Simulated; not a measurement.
## Electronic structure of Sc in real space

```
Sc
1.0
     4.55402    0.00000    0.00000
     0.00000    4.55402    0.00000
     0.00000    0.00000    4.55402
Sc
4
Direct
  0.00000 0.00000 0.00000
  0.50000 0.50000 0.00000
  0.50000 0.00000 0.50000
  0.00000 0.50000 0.50000
```

Space group Fm-3m.

Level of theory: Kohn-Sham DFT of a periodic cell, PBEsol, built-in PAW.

Core electrons are frozen (PAW), and the valence fields are smoothed inside the atomic spheres.

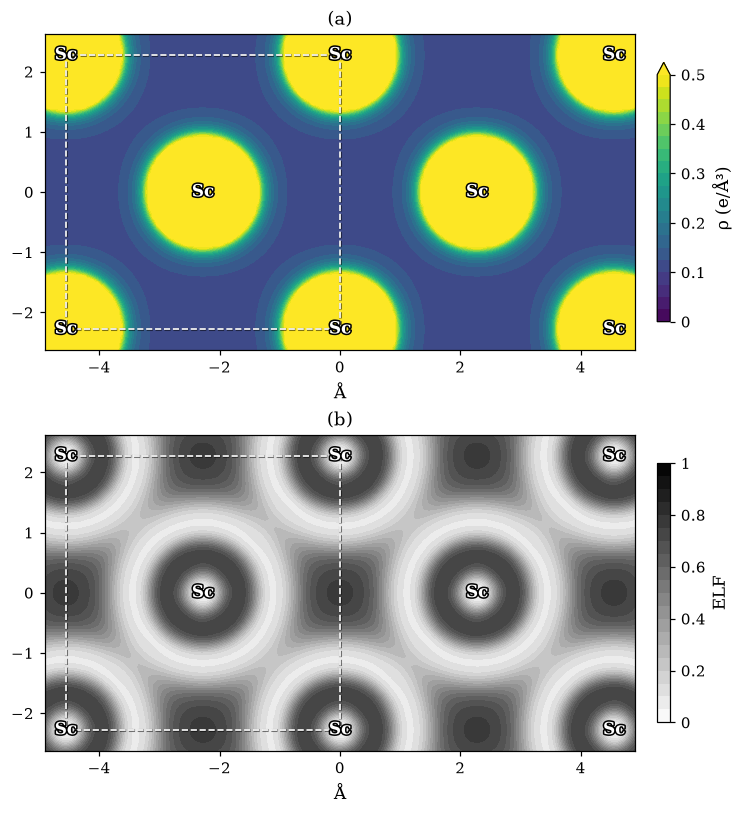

Figure 1. (a) valence electron density; (b) electron localisation function on the (010) plane of the conventional cell.

### Interpret the plot.

Atoms in the plane: Sc.
Sc–Sc (3.22 Å): ρ at the midpoint is about 0.12 e/Å³; the ELF is about 0.25 at the midpoint; no localised pair shows between them.
Between the atoms the lowest density in this plane is 0.11 e/Å³.
The ELF has a maximum of about 0.75 in the space between the atoms, 2.3 Å from six Sc atoms, on no atom or two-centre bond.
The features right at Sc lie inside the PAW spheres, where the map follows smoothed inner orbitals and isn't to be read closely.

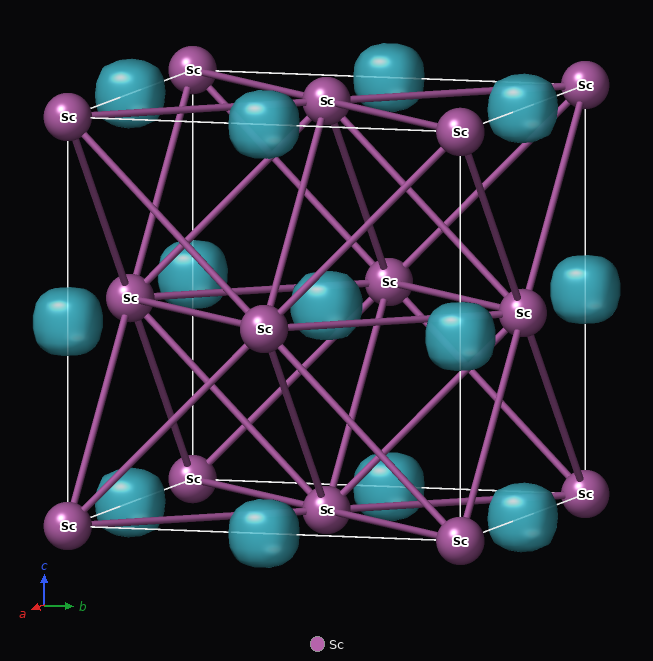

Figure 2. Isosurface of the ELF at 0.7 (cyan), seen slightly off an axis. Only the valence region is drawn (cores and ρ < 0.01 e/Å³ removed). Sticks mark near contacts.

### What do the ELF domains correspond to?

At this value the surface marks out four pockets between the atoms, centred on no nucleus (multi-centre or interstitial), counted in one cell of 4 atoms. Any copies at cell faces, edges or corners count once. There are no localised bonds or lone pairs at this value.

### Metal or insulator at this level of theory?

It has no gap at the Fermi level in this calculation.

Cost: the PBEsol cell relaxation behind this took 2.2 s on 2 threads of Arm Neoverse V1, with a peak memory of 0.28 GiB. Command: `dft run input.yaml --threads 2 --pin off --max-ram 5632MiB --backend cpu --events-out ev --progress --plain --runs-dir out`. The host was shared with other jobs. The program was a development build.
